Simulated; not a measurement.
# Run report: C, single-point calculation (part 2 of 2)

The same run, continued: C (slab, 20 atoms in the cell); DFT LDA, scalar-relativistic, plane waves, PAW, PAW set soft_1, no spin polarisation; cutoff 420 eV, 6×4×1 k-mesh, Gaussian smearing of 0.1 eV. The structure derives from a Materials Project entry.

Geometry of the input (Å; fractional positions):
```
4.8886  0.0000  0.0000
0.0000  6.7321  0.0000
0.0000  0.0000  19.8779
C  0.1873  0.7500  0.2012
C  0.6873  0.7500  0.2012
C  0.3123  0.2500  0.2190
C  0.8123  0.2500  0.2190
C  0.0622  0.2500  0.2545
C  0.5622  0.2500  0.2545
C  0.1872  0.7500  0.2722
C  0.6872  0.7500  0.2722
C  0.4371  0.7500  0.3077
C  0.9371  0.7500  0.3077
C  0.0327  0.2594  0.3268
C  0.5327  0.2594  0.3268
C  0.2778  0.2881  0.3614
C  0.7778  0.2881  0.3614
C  0.4611  0.6810  0.3746
C  0.9611  0.6810  0.3746
C  0.2151  0.6006  0.3990
C  0.7151  0.6006  0.3990
C  0.2458  0.4038  0.4215
C  0.7458  0.4038  0.4215
```

## Output, continued
```
Levels:          The Fermi level and band energies are counted from a zero that moves with the ramp; work functions are not
--- Per-component energies (eV) ---
  E_band       = -899.907266
  E_kinetic    = 1719.365564
  E_local      = -35263.086294  (includes V_loc(G=0)·N_el)
  E_nonlocal   = 498.788195
  E_hartree    = 16719.236422
  E_xc         = -911.613836
  E_vxc        = -1125.855171  (∫ρ·V_xc dr)
  E_paw        = -1847.084928  (= ΣΔE_a)
  E_vpaw       = -167.260092  (= ΣTr[D̂ρ^β])
  E_aug_tail   = 0.000260  (compensation charges beyond the density's cutoff)
  E_efield     = 0.016875  (sawtooth field / dipole correction)
  E_vefield    = -0.342609  (∫n·V_field dr)
  E_ewald      = 14250.406607
  E_core_change = 1.256649  (= ΣΔE_core)
  E_smearing   = -0.073459  (= −TS)
  E_closure    = 0.000000  (closes the sum)
  Σ components = -4832.787944   (vs F -4832.787944, Δ=0.00e0)
--- Forces (eV/Å), atoms counted from 1 ---
  atom   1  C      0.10794965     0.01813756     1.51462952
  atom   2  C      0.10794965     0.01813756     1.51462952
  atom   3  C     -0.13662613    -0.12648082     1.94848309
  atom   4  C     -0.13662613    -0.12648082     1.94848309
  atom   5  C     -1.17760055    -0.35460571    -1.94194225
  atom   6  C     -1.17760055    -0.35460571    -1.94194225
  atom   7  C      0.11059139     1.07552680    -2.15569533
  atom   8  C      0.11059139     1.07552680    -2.15569533
  atom   9  C      1.09519267    -0.61415814     0.61539318
  atom  10  C      1.09519267    -0.61415814     0.61539318
  atom  11  C      0.00001112    -0.00668291     0.02649988
  atom  12  C      0.00001112    -0.00668291     0.02649988
  atom  13  C      0.00030485     0.00859094    -0.00952783
  atom  14  C      0.00030485     0.00859094    -0.00952783
  atom  15  C      0.00075612    -0.00098743     0.00051178
  atom  16  C      0.00075612    -0.00098743     0.00051178
  atom  17  C      0.00070632    -0.00064286    -0.00187145
  atom  18  C      0.00070632    -0.00064286    -0.00187145
  atom  19  C     -0.00126207     0.00134583     0.00219378
  atom  20  C     -0.00126207     0.00134583     0.00219378
  max |Σ_I F_I| component: 2.65e-3 eV/Å
--- Band table (eV; the first three rows and the last of 14) ---
  k-point 0: bands = ["-22.6530", "-21.3865", "-20.2207", "-18.8658", "-18.6560", "-18.0224", "-17.2509", "-16.9972", "-16.6757", "-16.2311", "-15.2957", "-14.7991", "-14.5419", "-14.4310", "-13.3484", "-12.4868", "-11.9707", "-11.1913", "-11.1307", "-10.3105", "-9.8246", "-9.8228", "-9.0070", "-8.8020", "-8.5595", "-8.4452", "-8.1853", "-7.2393", "-6.7200", "-6.4858", "-6.2398", "-6.0068", "-5.3588", "-5.0709", "-4.9016", "-4.6523", "-4.4638", "-4.3121", "-3.8322", "-3.4133", "-3.1570", "-2.5058", "-2.4565", "-1.9690", "-1.6795", "-1.0485", "-0.4152", "0.1518", "0.5014", "0.9299", "1.1046", "1.5922", "1.6357", "2.5721", "3.3285", "3.8679", "4.1872", "4.4189", "4.8000", "4.9696"]
  k-point 1: bands = ["-22.6390", "-21.4301", "-20.1723", "-18.8617", "-18.6947", "-18.0094", "-17.2826", "-17.0110", "-16.6408", "-16.1985", "-15.2770", "-14.8272", "-14.5818", "-14.4451", "-13.3247", "-12.4519", "-11.9802", "-11.1951", "-10.9967", "-10.3099", "-9.8356", "-9.8186", "-9.1190", "-8.9976", "-8.5353", "-8.3938", "-8.0577", "-7.2384", "-6.7195", "-6.4525", "-6.2135", "-6.1029", "-5.3611", "-5.0842", "-4.9397", "-4.5802", "-4.5230", "-4.3062", "-3.8267", "-3.4334", "-3.2535", "-2.5072", "-2.4802", "-2.0129", "-1.6630", "-1.0221", "-0.4609", "0.1355", "0.3413", "0.9298", "1.3868", "1.6154", "1.8544", "2.9500", "3.4942", "3.8776", "4.1144", "4.4545", "4.6764", "4.8508"]
  k-point 2: bands = ["-22.6243", "-21.4724", "-20.1245", "-18.8575", "-18.7341", "-17.9955", "-17.3138", "-17.0250", "-16.6056", "-16.1663", "-15.2579", "-14.8555", "-14.6218", "-14.4596", "-13.3010", "-12.4172", "-11.9903", "-11.1984", "-10.8334", "-10.3094", "-9.8144", "-9.7895", "-9.4697", "-9.0006", "-8.5325", "-8.3605", "-7.8935", "-7.2379", "-6.7181", "-6.4481", "-6.4175", "-5.9139", "-5.3688", "-5.1882", "-4.9748", "-4.6482", "-4.3748", "-4.3133", "-3.8209", "-3.4548", "-3.3629", "-2.5551", "-2.4606", "-2.0589", "-1.6492", "-0.9798", "-0.5188", "0.0734", "0.2516", "0.9309", "1.5748", "1.6257", "2.3807", "3.0713", "3.6782", "3.9089", "4.2352", "4.4741", "4.6978", "4.9033"]
  k-point 13: bands = ["-21.5179", "-21.5179", "-20.3869", "-20.3869", "-19.0837", "-19.0837", "-17.7270", "-17.7270", "-15.7838", "-15.7838", "-13.9587", "-13.9587", "-12.6155", "-12.6155", "-12.2271", "-12.2271", "-11.6132", "-11.6132", "-10.6862", "-10.6862", "-10.2238", "-10.2238", "-9.6849", "-9.6849", "-9.0591", "-9.0591", "-8.5978", "-8.5978", "-8.1110", "-8.1110", "-6.7460", "-6.7460", "-5.4926", "-5.4926", "-5.1113", "-5.1113", "-4.4079", "-4.4079", "-3.1794", "-3.1794", "-2.6632", "-2.6632", "-1.4179", "-1.4179", "-1.2156", "-1.2156", "-0.2348", "-0.2348", "0.7882", "0.7882", "2.8969", "2.8969", "3.5072", "3.5072", "3.7103", "3.7103", "4.3216", "4.3216", "5.1827", "5.1827"]
```

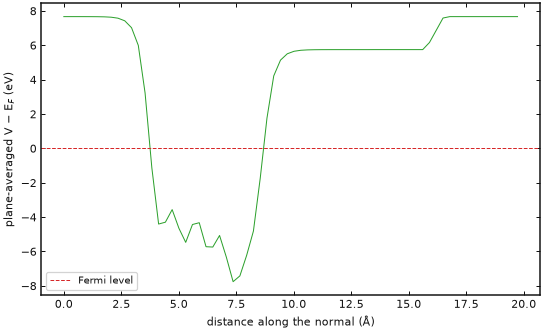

Plane average of the electrostatic potential energy of an electron across the cell, from the Fermi level. The vacuum level lies 5.75 eV above the Fermi level on the upper side and 7.67 eV on the lower.

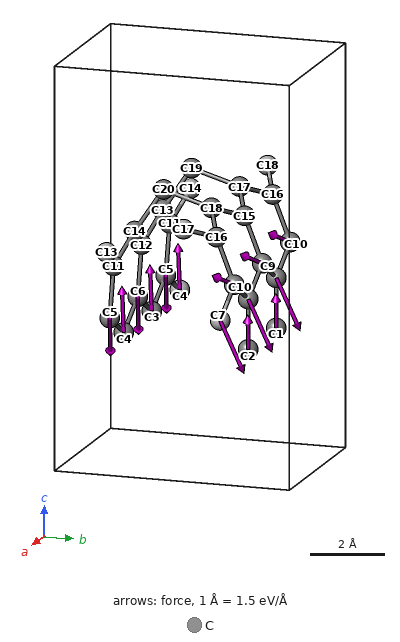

Forces on the atoms as pink arrows (ball-and-stick view of the cell of the calculation, with the vacuum cut short, seen slightly off an axis; neighbours outside the cell are drawn fainter; atoms are numbered from 1 in the order of the input); the smallest are left out. The largest act on C7, C8 (2.41 eV/Å); C5, C6 (2.30 eV/Å); C3, C4 (1.96 eV/Å); C1, C2 (1.52 eV/Å), among others. The geometry is not a stationary point of this energy.

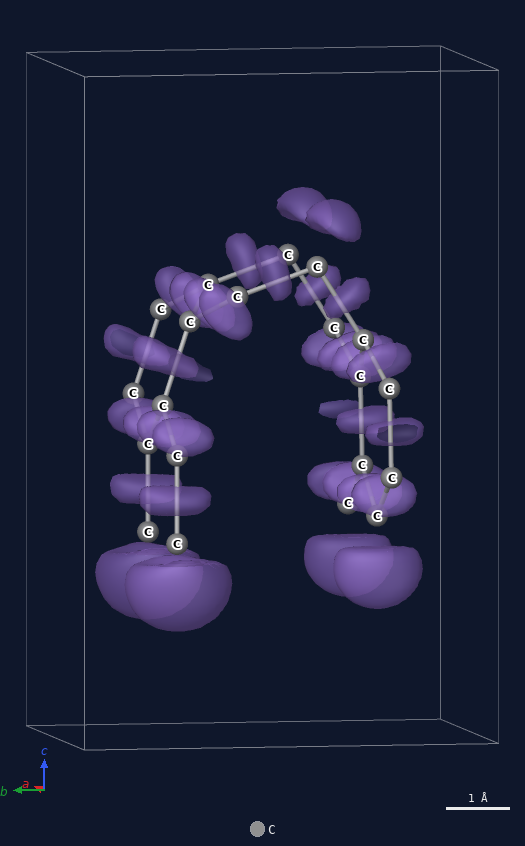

Isosurface of the ELF at 0.85 (purple), seen at an oblique angle. Only the valence region is drawn (cores and ρ < 0.01 e/Å³ removed). Sticks mark near contacts. Values along some short contacts: C–C (1.44 Å): the ELF peaks at about 0.95 between the atoms, which marks a covalent bond. The fields are those of the smooth PAW valence density.

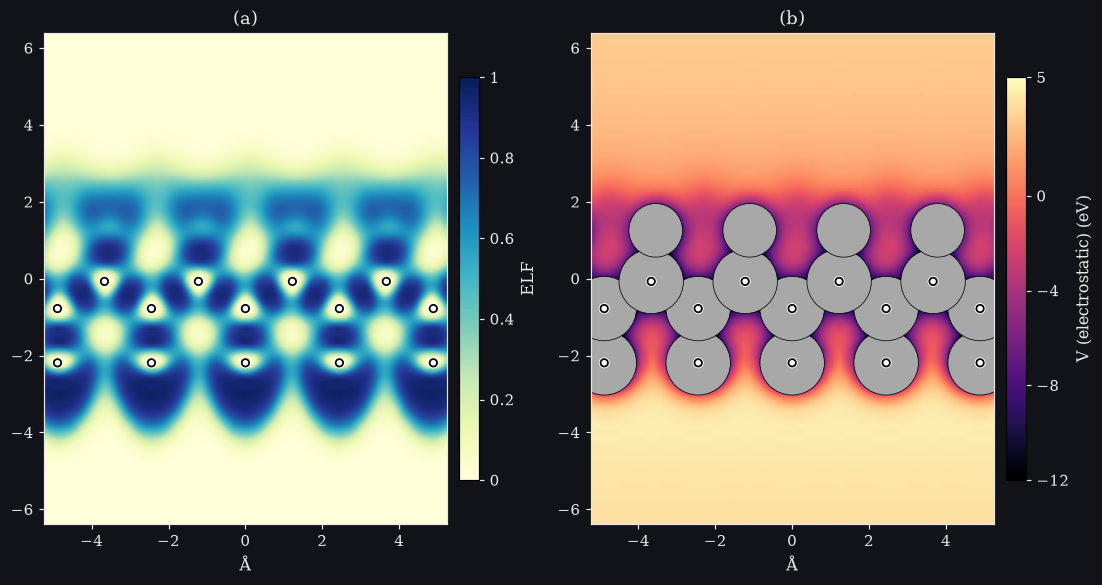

(a) ELF; (b) electrostatic potential energy of an electron on the (010) plane of the calculation cell, a cut from vacuum to vacuum. Circles mark the nuclei in the plane (C). Grey discs, where drawn, cover atomic cores.

Run time: the LDA single point behind this (20 atoms in its input) took 41 s of wall time on 4 threads of Arm Neoverse N1, with a peak memory of 1.2 GiB. Launch command: `dft run input.yaml --threads 4 --pin off --max-ram 12288MiB --backend cpu --events-out ev --progress --plain --runs-dir out`. The host was shared, so the time is rough. The program was a development build.
